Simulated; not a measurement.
# A point defect in InGaP2: what the electrons do

Supercell: a = 8.11 Å, b = 13.47 Å, c = 14.05 Å, α = 85.02°, β = 90.00°, γ = 81.35°.

The calculation used DFT PBE, scalar-relativistic, plane waves, PAW.

Core electrons are frozen (PAW), so the maps are meaningful between the atoms, not at the nuclei.

### 1. The defect

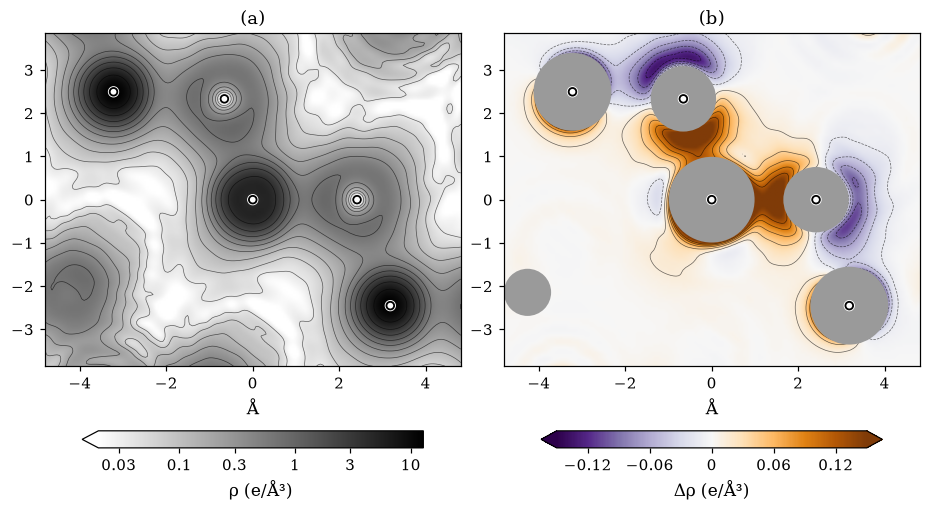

A point defect in InGaP2, in a 64-site supercell (relaxed): (a) valence pseudo-density and (b) its difference from the perfect crystal, on a plane through the defect site (centre) and two of its neighbours; periodic copies of the defect may show near the edges. Circles mark nuclei; grey discs cover the cores in (b).

Host space group R3m; k mesh 2×1×1, Gaussian smearing of 0.05 eV; spin-polarised. The host cell comes from a database of computed structures, not from a measurement. Periodic copies of the defect are only 8.1 Å apart, so its states may overlap. The defect started at one place with small seeded moments; other sites and spin states weren't tried.

Q: Which defect is it: interstitial Li, interstitial H or Nb on an indium site?

A: Nb on an indium site: the site holds an atom whose density differs from that of its host twins. Counted by group (filled d shells left out), the cell holds 2 valence electrons more than the perfect one.

### 2. Spin

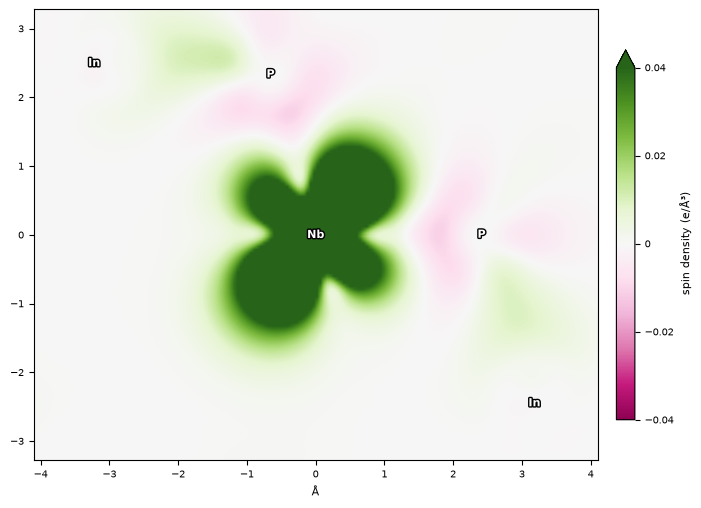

Nb on an indium site in InGaP2 (64-site supercell, relaxed). Spin density (up less down): a map on a plane through the defect site (centre) and two of its neighbours; periodic copies of the defect may show near the edges.

Q: How large is the moment, and where does it sit?

A: The supercell carries 1.5 μB, not a whole number, so levels are partly filled under the smearing. The unpaired spin is localised: about 85 % of it stands above the even share that like atoms far from the site hold, and about 70 % lies on the five atoms within 2.5 Å of the site, out of 64. The largest shares are on the Nb atom at the site (55 %). Shares are sums over atomic cells sized by the Bader volumes, so neighbours' cells catch the tails of the central atom's orbitals, and their own moments can be near zero or opposite. The cell has no gap at its Fermi level, so the moment rests on partly filled levels; PBE's spreading of carriers and the small cell can cause this, and an isolated defect may keep a whole moment.

### 3. States near the Fermi level

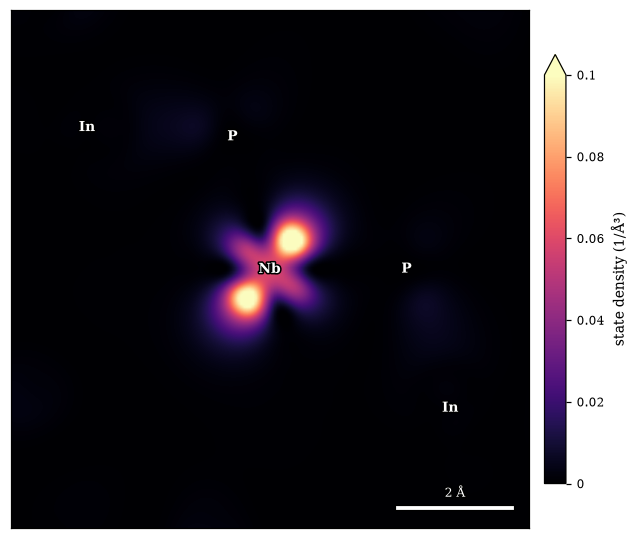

Nb on an indium site in InGaP2 (64-site supercell, relaxed). Density of the Kohn–Sham states between −0.25 and +0.25 eV from the Fermi level, scaled to one electron: a map on a plane through the defect site (centre) and two of its neighbours; periodic copies of the defect may show near the edges.

Q: Is this a localised defect state, and where does it sit?

A: The summed density of these states is partly localised: about 60 % of it stands above the even share that like atoms far from the site hold, and about 45 % lies on the five atoms within 2.5 Å of the site, out of 64. The largest shares are on the Nb atom at the site (30 %) and one P atom 2.5 Å from the site (under 10 %). Shares are sums over atomic cells sized by the Bader volumes. The cell has no gap at its Fermi level, and in so small a cell a shallow state also piles up near the site, so this doesn't show a bound level. Projected on a minimal set of atomic orbitals, a measure other than the cells, its character is Nb 4d (40 %), Ga 4s (15 %) and P 3p (15 %). The window holds 3.0 one-electron states a cell. The perfect supercell's gap on this k mesh is 0.6 eV (semilocal functionals narrow gaps, and a coarse mesh can miss the band edges).

### 4. Changing the charge

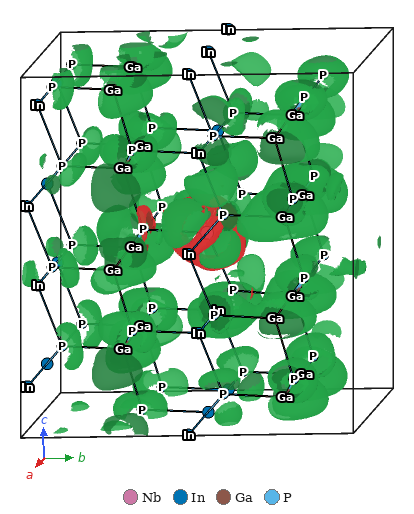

Nb on an indium site in InGaP2 (64-site supercell, charge +1 at the neutral defect's positions). Change of density from the neutral defect, for each electron removed, positive where density is lost: green surfaces at +0.0015 and red ones at −0.0015 1/Å³, in the supercell (defect at the centre) seen slightly off an axis (the regions close to the nuclei are left out). Cores are masked to 1.0 Å (Nb), 0.9 Å (In), 0.8 Å (Ga) and 0.8 Å (P).

Host space group R3m; k mesh 2×1×1, Gaussian smearing of 0.05 eV; spin-polarised; the charge is compensated by a uniform background, with no correction for the cell's size. The host cell comes from a database of computed structures, not from a measurement. Periodic copies of the defect are only 8.1 Å apart, so its states may overlap. The defect started at one place with small seeded moments; other sites and spin states weren't tried.

Q: Does the defect hold the charge?

A: The map is the change of the whole density, so it holds the host's screening as well as the carrier: about 10 % of it stands above the even share that like atoms far from the site hold, and about 15 % lies on the five atoms within 2.5 Å of the site, out of 64.
- Shares are sums over atomic cells sized by the Bader volumes.
- The moment goes from 1.5 to 1.0 μB; a value that isn't whole means levels partly filled, by the smearing or over the k-points.
- The charged cell has no gap at its Fermi level and the moment changes by less than the charge: the charge is exchanged largely with partly filled bands or levels, so in this small cell it isn't a clean charge state of the defect, whatever the isolated defect does.
- The neutral cell has no gap at its Fermi level: its highest electrons sit in a partly filled band, so moments needn't be whole; PBE's narrow gaps, its spreading of carriers and the small cell can add to this.

Run times: 5 timed runs behind this (inputs of 64 atoms) took 22 s to 4.4 min of wall time each (median 3.2 min), on 8 threads of Arm Neoverse V1. Launch command: `dft run input.yaml --threads 8 --pin off --max-ram 16384MiB --backend cpu --events-out ev --progress --plain --runs-dir out`. The machines were shared, so the times are rough. The program was a development build.
